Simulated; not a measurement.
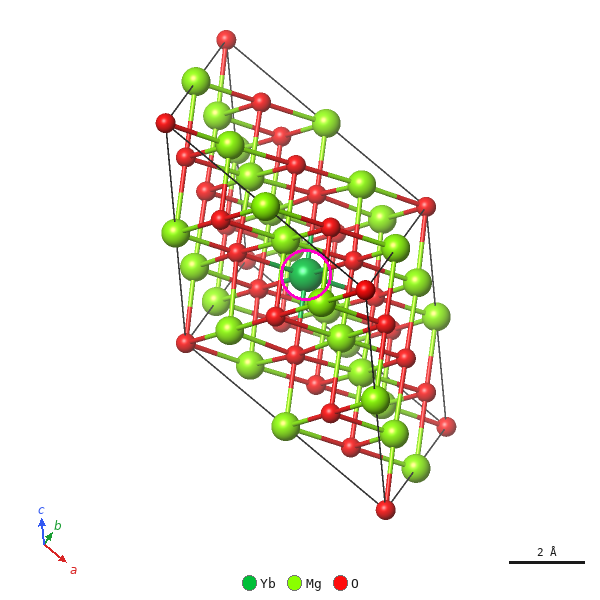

The crystal in a ball-and-stick representation, seen slightly off an axis. Lines trace the edges of the supercell. The host is MgO, in a cell of 32 sites, and the cell is neutral. A ring marks the defect's site.

**Name the defect and give its surroundings.**

Ytterbium on a magnesium site (a substitutional impurity). It is bonded to six O in an octahedral arrangement at about 2.3 Å.

The atoms were relaxed in the host's cell with DFT PBE+U, scalar-relativistic, plane waves, PAW.

Timing: the PBE+U relaxation behind this (32 atoms in its input) took 23 s on 8 threads of Intel Xeon at 2.5 GHz (Skylake/Cascade Lake), with a peak memory of 0.89 GiB. The machine was shared, and the program was a development build.
